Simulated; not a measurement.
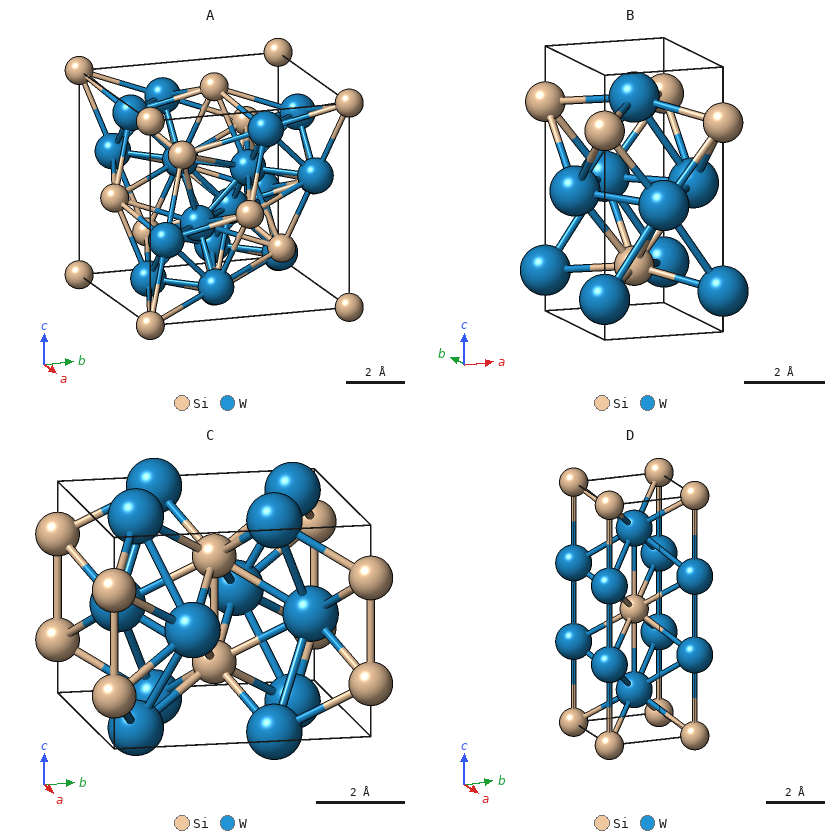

Four structures of SiW2, each relaxed to rest (conventional cells in solid outline, small ones repeated, each panel with its own scale). Method: DFT PBE, scalar-relativistic, plane waves, PAW, without spin polarisation.

### Give the type and space group of each panel.

A: cubic Laves phase (C15, MgCu₂ type), Fd-3m; B: 6 atoms a cell on a primitive orthorhombic lattice, Pmmn; C: 12 atoms a cell on a body-centred tetragonal lattice, I4/mcm; D: 6 atoms a cell on a body-centred tetragonal lattice, I4/mmm.

### Which of these is lowest in energy, and how far above it do the others lie?

C, then B (+102 meV/atom), D (+202 meV/atom) and A (+942 meV/atom), energies at zero smearing.

### Collect the results in a table.

| panel | structure | E − E(lowest) (meV/atom) | volume (Å³/atom) | gap (eV) |
| --- | --- | --- | --- | --- |
| C | I4/mcm | 0 | 14.7 | metal |
| B | Pmmn | 102 | 15.1 | metal |
| D | I4/mmm | 202 | 14.9 | metal |
| A | Fd-3m | 942 | 16.9 | metal |

Some of these may be structure types tried for this composition rather than known phases, and the most stable form need not be among them. Gaps are taken on the k-mesh, the band path or extra points of each run.

Run times: 4 timed runs behind this (PBE cell relaxation; inputs of 3 to 6 atoms) took 57 to 71 s of wall time each, on one thread of various Intel Xeon processors. Launch command: `dft run input.yaml --threads 1 --pin off --max-ram 2560MiB --backend cpu --events-out ev --progress --plain --runs-dir out`. The hosts were shared with other jobs. The program was a development build.
